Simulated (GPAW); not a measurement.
```xyz
12
Lattice="3.5302 0.0000 0.0000 0.0000 13.5186 0.0000 0.0000 0.0000 3.5652" Properties=species:S:1:pos:R:3 pbc="T T T"
Ti    0.0000   12.1245    0.8913
Ti    1.7651    5.3652    0.8913
Ti    0.0000    1.3940    2.6739
Ti    1.7651    8.1533    2.6739
Si    0.0000    3.3755    0.8913
Si    1.7651   10.1347    0.8913
Si    0.0000   10.1431    2.6739
Si    1.7651    3.3838    2.6739
Si    0.0000    7.5467    0.8913
Si    1.7651    0.7875    0.8913
Si    0.0000    5.9718    2.6739
Si    1.7651   12.7311    2.6739
```

Space group Cmcm; a cell that goes back to a database of computed crystals (as listed there, or changed since), not necessarily the ambient phase.

The calculation used Kohn-Sham DFT of a periodic cell, PBEsol, PAW data sets made by gpaw-setup for the functional (GPAW 26.7.0).

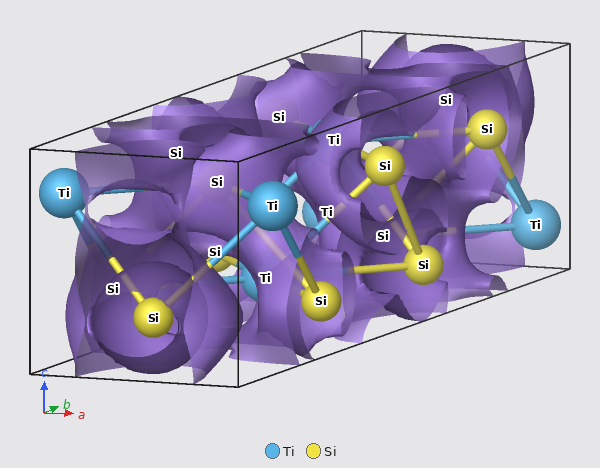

TiSi2. Isosurface of the ELF at 0.55 (purple), seen slightly off an axis. Only the valence region is drawn (cores and ρ < 0.01 e/Å³ removed). Sticks mark near contacts.

In a PAW calculation such maps are meaningful between the atoms, not at the nuclei.

**Describe the localisation domains.**

The surface consists of channels that run through the cell in one direction and sheets that run through the cell in two directions, counted in one cell of 12 atoms. Any copies at cell faces, edges or corners count once.

Values along some short contacts:
Si–Si (2.38 Å): the ELF peaks at about 0.70 between the atoms. Ti–Si (2.58 Å): the ELF peaks at about 0.70 in the valence shell of Si, 1.0 Å from its nucleus, and is about 0.40 at the midpoint.

Timing: the GPAW run behind this (6 atoms in its input) took 74 s on one thread of Arm Neoverse V1. The host was shared with other jobs, which can slow a run.
